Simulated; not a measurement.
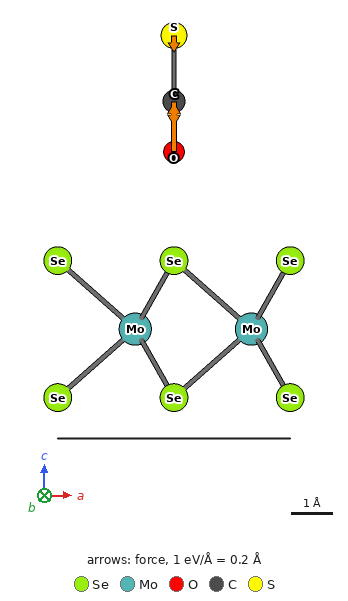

Starting geometry of a slab of composition Mo4CSe8SO (cut from the R3m phase) with the computed forces as orange arrows. The picture is a ball-and-stick view of the cell of the calculation, outlined in the plane, without the vacuum (origin shifted), seen along the b axis.

Case: 1 COS a cell, inverted, over a top Se site. The slab is the (0 0 1) face of MoSe2 with COS on it. 4 atoms are held fixed.

These are results of DFT PBE+D3(BJ), scalar-relativistic, plane waves, PAW, not measurements.

Input file:
```yaml
crystal:
  lattice:
    - [6.5653716393, 0.0, 0.0]
    - [-3.2826858196, 5.6857786249, 0.0]
    - [0.0, 0.0, 24.1904934548]
  atoms:
    - { symbol: Se, position: [0.6666666667, 0.3333333333, 0.3307084254] }
    - { symbol: Se, position: [0.6666666667, 0.8333333333, 0.3307084254] }
    - { symbol: Se, position: [0.1666666667, 0.3333333333, 0.3307084254] }
    - { symbol: Se, position: [0.1666666667, 0.8333333333, 0.3307084254] }
    - { symbol: Mo, position: [0.5, 0.5, 0.3999497904] }
    - { symbol: Mo, position: [0.5, 0.0, 0.3999497904] }
    - { symbol: Mo, position: [0.0, 0.5, 0.3999497904] }
    - { symbol: Mo, position: [0.0, 0.0, 0.3999497904] }
    - { symbol: Se, position: [0.6666666667, 0.3333333333, 0.4691948596] }
    - { symbol: Se, position: [0.6666666667, 0.8333333333, 0.4691948596] }
    - { symbol: Se, position: [0.1666666667, 0.3333333333, 0.4691948596] }
    - { symbol: Se, position: [0.1666666667, 0.8333333333, 0.4691948596] }
    - { symbol: O, position: [0.1666666667, 0.8333333333, 0.579155411] }
    - { symbol: C, position: [0.1666666667, 0.8333333333, 0.6303118706] }
    - { symbol: S, position: [0.1666666667, 0.8333333333, 0.6969248152] }
basis:
  ecutwfc: 420
kpoints:
  mp_grid: { grid: [3, 3, 1] }
hamiltonian:
  xc: pbe
  dispersion: d3bj
scf:
  occupations: { method: gaussian, width: 0.05 }
output:
  forces: true
  eigenvalues: true
  write_density: true
  write_potential: true
  elf: true
  volumetric_format: npy
relax:
  adjacent_minimum: "off"
  f_tol: 0.04
  max_steps: 100
  constraints: [{ sites: [0, 1, 2, 3] }]
efield:
  axis: 3
  dipole_correction: true
  ramp_width: 0.04
```

Run as
```bash
dft run input.yaml --threads 4 --pin off --max-ram 10240MiB --backend cpu --events-out ev --progress --plain --runs-dir out
```

Question: What follows when this structure is relaxed?

Answer: It isn't relaxed: the largest force vector, on O13, is 6.13 eV/Å. The final displacements have little in common with the starting forces (cosine between the two patterns 0.13). The largest move is that of O13, 0.78 Å along the normal (+c). Largest moves by element: O 0.78 Å, C 0.71 Å, S 0.67 Å. Se and Mo stay in place. The lattice vectors keep their values. Some distances before and after: O13–C14 1.237 → 1.167 Å, C14–S15 1.611 → 1.569 Å. The energy falls by 0.479 eV per cell of the calculation in 6 geometry steps. Largest force component: 6.1 eV/Å at the start, 0.037 eV/Å at the end. Cost: 57 s on 4 threads of Intel(R) Xeon(R) 6975P-C (Granite Rapids), with other jobs on the host, peak memory 1.8 GiB.

Limits of the set-up: the periodic images lie only 6.6 Å apart, so the values are limited by the cell's size.
